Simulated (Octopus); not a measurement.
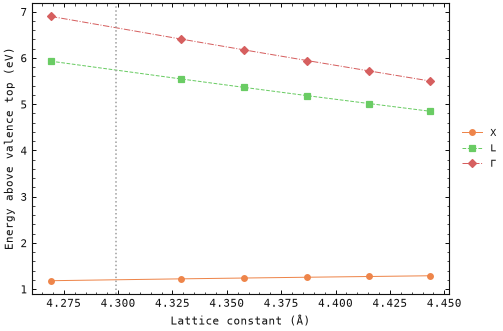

Lowest conduction level at each named k point, counted from the valence-band top at Γ. One run is left out (dotted line).

System: zincblende SiC, space group F-43m (No. 216), 2 atoms in the primitive cell. The cell is scaled uniformly. Level of theory: PBEsol, pseudodojo_pbesol (PseudoDojo 0.4, PBEsol), no spin polarisation, no spin-orbit coupling, 10×10×10 k mesh, Fermi-Dirac smearing of 0.05 eV; code Octopus.

```
       cell  X (eV)  L (eV)  Γ (eV)
a = 4.269 Å    1.18    5.93    6.90
a = 4.329 Å    1.22    5.55    6.41
a = 4.358 Å    1.24    5.36    6.17
a = 4.387 Å    1.26    5.19    5.94
a = 4.415 Å    1.27    5.01    5.72
a = 4.443 Å    1.29    4.85    5.50
```

Estimate the values at a = 4.299 Å.

Fits through the other points against the logarithm of the volume give 1.20 eV at X, 5.74 eV at L and 6.65 eV at Γ (straight lines). The run itself gives 1.20, 5.74 and 6.65 eV, within 0.01 eV of the estimates.

LDA, GGA and most meta-GGA functionals understate gaps.

Wall-clock times with 2 atoms in the input: PBEsol single point, 7.4 min; PBEsol equation of state (6 runs), 7.9 to 9 min each. They ran on one thread of Intel Xeon at 2.5 GHz (Skylake/Cascade Lake). Launch command: `OMP_NUM_THREADS=1 octopus > out.log`. Each time covers all that its run computed. The hosts were shared with other jobs.
